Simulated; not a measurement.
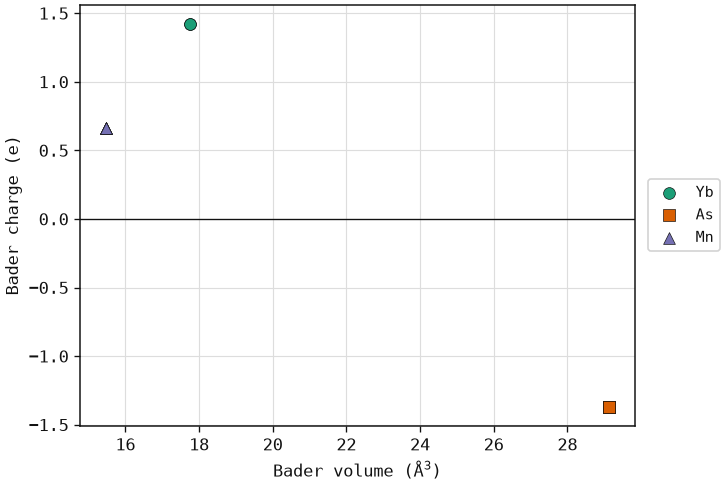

Bader charges of the atoms (positive: electrons lost), against the volumes of their basins. System: YbMn$_{2}$As$_{2}$, space group P-3m1 (No. 164), 10 atoms in the cell, a database entry, rescaled. Method: DFT with PBE, PAW plane waves, spin-polarised, 3×5×3 k mesh.

The Bader charges are Yb +1.42 e, Mn +0.66 e and As −1.37 e. Summed over the cell, Yb gives up most (2.8 e) and As takes most (5.5 e). As has the largest basins, 29.1 Å³ on average, and Mn the smallest, 15.5 Å³.

Spin-orbit coupling is left out, which matters for Yb.

Run time: the run behind this (10 atoms in its input) took 1.9 min of wall time on 2 threads (processor not recorded). The program was a development build.
